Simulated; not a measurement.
Consider Na.

Input

```
crystal:
  lattice:
    - [0.0, -4.2897293206, 4.0360866804]
    - [-4.2897293206, 0.0, -4.0360866804]
    - [4.2897293206, 0.0, -4.0360866804]
  atoms:
    - { symbol: Na, position: [0.5, 0.75, 0.25] }
    - { symbol: Na, position: [0.0, 0.5, 0.5] }
    - { symbol: Na, position: [0.5, 0.25, 0.75] }
    - { symbol: Na, position: [0.0, 0.0, 0.0] }
basis:
  ecutwfc: 420
kpoints:
  mp_grid: { grid: [8, 8, 8] }
hamiltonian:
  xc: pbe
scf:
  occupations: { method: gaussian, width: 0.1 }
output:
  forces: true
  stress: true
  eigenvalues: true
  write_density: true
  write_potential: true
  elf: true
  volumetric_format: npy
relax:
  adjacent_minimum: "off"
  f_tol: 0.015
  max_steps: 60
  cell: { stress_tol: 0.15 }
```

Run with:

```sh
dft run input.yaml --threads 1 --pin off --max-ram 2560MiB --backend cpu --events-out ev --progress --plain --runs-dir out
```

The fields are those of the relaxed geometry.

Space group I4/mmm; a cell that goes back to a database of computed crystals (as listed there, or changed since), not necessarily the ambient phase.

Method: DFT PBE, scalar-relativistic, plane waves, PAW.

What will maps of the valence pseudo-density and electron localisation function show?

Answer. Na–Na (3.64 Å): the density is about 0.03 e/Å³ at the midpoint; the ELF is about 0.40 at the midpoint.

Does the calculation give a band gap?

Answer. It is gapless in this calculation (a metal or semimetal).

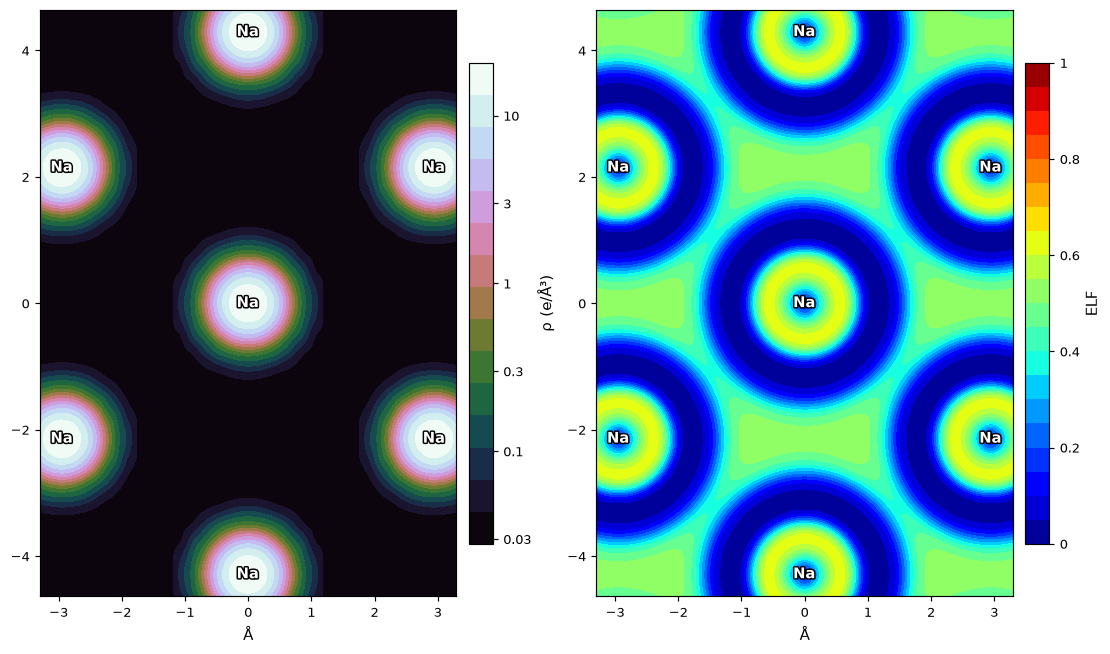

Computed valence pseudo-density and electron localisation function on the (011) plane of the calculation cell, in this order. 

The density is the valence pseudo-density of a PAW calculation; it isn't the true density close to the nuclei.

Time and hardware: the PBE cell relaxation behind this (4 atoms in its input) took 17 s of wall time on one thread of Arm Neoverse V2, with a peak memory of 0.44 GiB. The host was shared with other jobs. The program was a development build.
